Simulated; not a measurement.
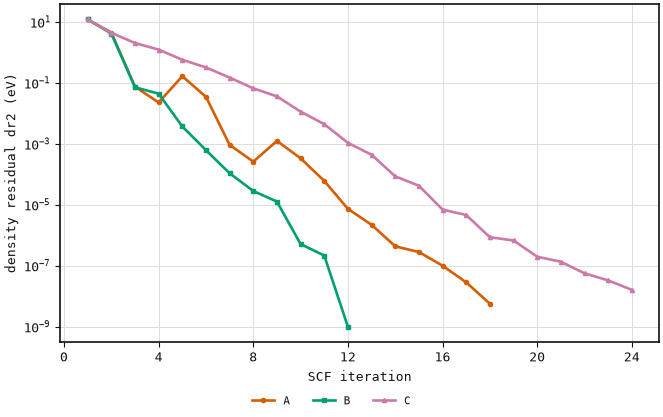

Convergence of one system under several settings.
- system: MnRh (Pm-3m, 2 atoms in the cell)
- method: DFT, PBE, PAW, plane waves, scalar-relativistic; cutoff 420 eV, 9×9×9 k-mesh, Fermi–Dirac smearing of 0.05 eV, collinear spins
Iteration limit: 80.

Question: Match the curves to the settings.
1. Broyden, beta 0.4, magnetisation mixing 1.6
2. Broyden, beta 0.4, magnetisation mixing 0.1
3. linear mixing, beta 0.4, Kerker

Answer: A is 2 (Broyden, beta 0.4, magnetisation mixing 0.1): it converged in 18 iterations.
B is 1 (Broyden, beta 0.4, magnetisation mixing 1.6): it converged in 12 iterations.
C is 3 (linear mixing, beta 0.4, Kerker): it converged in 24 iterations.

Cost: 3 timed runs behind this (inputs of 2 atoms) needed 2.3 to 3.1 s of wall time each, on 2 threads of Intel Xeon Platinum 8488C (Sapphire Rapids). The hosts were shared with other jobs. The program was a development build.
